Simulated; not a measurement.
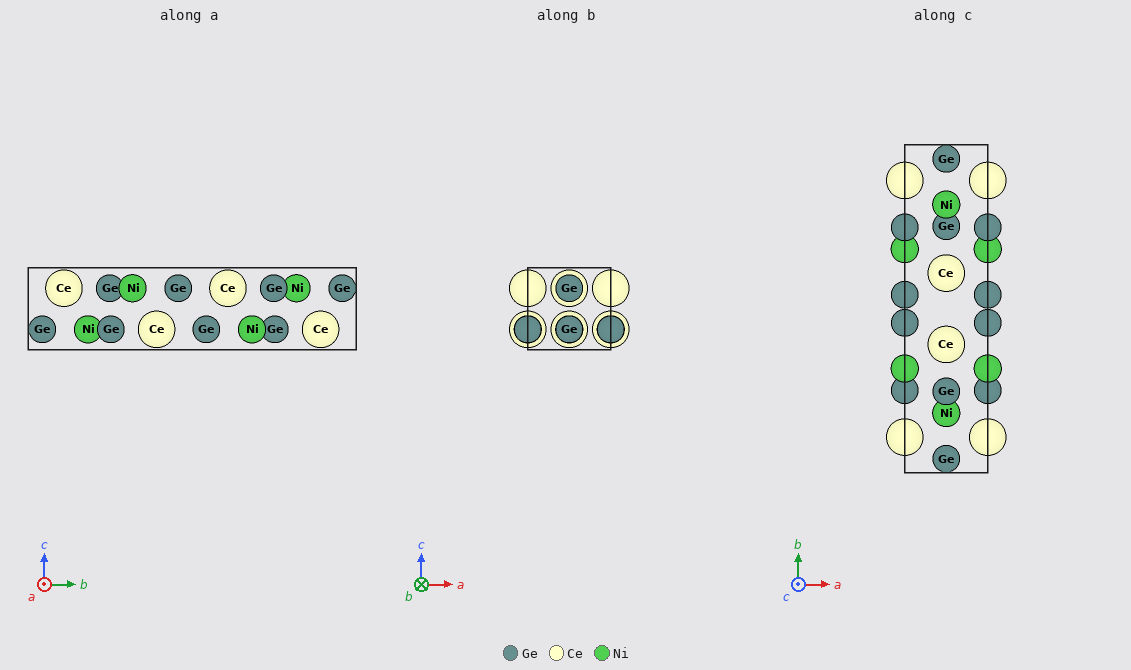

Spheres-only drawing of the structure, looking along the a axis, along the b axis and along the c axis. The frame is the conventional unit cell; atoms at its boundary are shown with their periodic copies.

Edges and angles: a = 4.25 Å, b = 16.80 Å, c = 4.21 Å, α = 90.00°, β = 90.00°, γ = 90.00°.

Read off the composition.

CeNiGe₂. The cell holds 4 Ce, 4 Ni, 8 Ge, counting shared atoms by their share.

What lattice type does the structure have?

Base-centred orthorhombic.

State the space group and its number.

Cmcm (No. 63), with Ge on 4c, Ce on 4c, Ge on 4c and Ni on 4c.

The picture shows a structure as deposited in the Crystallography Open Database, scaled to 100.9 % of the listed volume; the geometry isn't optimised. It went into a calculation with the program.

Time and hardware: the run behind this (8 atoms in its input) needed 1.8 min of wall time on one thread (processor not recorded). The program was a development build.
